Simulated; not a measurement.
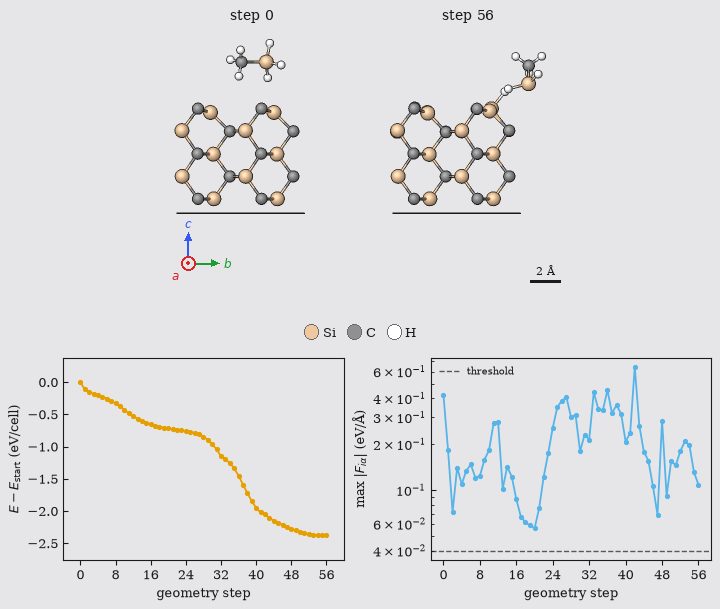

First and last geometry of a constrained relaxation of a slab of composition Si$_{7}$H$_{2}$C$_{7}$ (cut from the F-43m phase), with the history of the run. Style: ball-and-stick. Shown: the cell of the calculation, outlined in the plane, without the vacuum (origin shifted), along the a axis.

Case: 1 MeSiH3 a cell, flat, over a bridge Si-C site. The slab is the (1 1 0) face of SiC with MeSiH3 on it. 16 atoms are held fixed.

Theory: DFT PBE+D3(BJ), scalar-relativistic, plane waves, PAW. (plane-wave cutoff 420 eV; k-point mesh 3 × 2 × 1; occupations gaussian; smearing width 0.05 eV; no spin polarisation; dipole correction; atoms relaxed in a fixed cell; force threshold 0.04 eV/Å; at most 100 steps)

Q: Read the history and describe the run.

A: The run was cut off at its time limit before the relaxation converged, so the last structure is only a point on the way. The atom that moves furthest is an H atom (5.96 Å within the plane). By element the largest moves are H 5.96 Å, C 4.91 Å, Si 3.87 Å. The cell doesn't change. Among the contacts that change: Si–Si 6.616 → 2.979 Å, C–Si 5.296 → 1.896 Å, H–Si 1.470 → 2.507 Å, H–Si 2.529 → 1.497 Å. New near contacts form, among them: C–Si (5.30 → 1.90 Å), H–Si (2.53 → 1.50 Å). Near contacts open, among them: H–Si (1.47 → 2.51 Å). Bond angles that change, for instance: Si–C–Si 99.5° → 109.5°, Si–C–Si 98.4° → 106.6°, H–Si–H 109.5° → 101.3°. After 56 geometry steps the energy has fallen by 2.377 eV per cell of the calculation. Largest force component left free by the constraints: 0.42 eV/Å at the start, 0.11 eV/Å at the end.

Limits of the set-up: the periodic images lie only 6.1 Å apart, so the values are limited by the cell's size.

The PBE+D3(BJ) relaxation behind this (48 atoms in its input) was stopped at its time limit after 34 min of wall time on 4 threads of Intel Xeon Platinum 8259CL (Skylake/Cascade Lake), with a peak memory of 3.2 GiB. Launch command: `dft run input.yaml --threads 4 --pin off --max-ram 10240MiB --backend cpu --events-out ev --progress --plain --runs-dir out`. The host was shared, so the time is rough. The program was a development build.
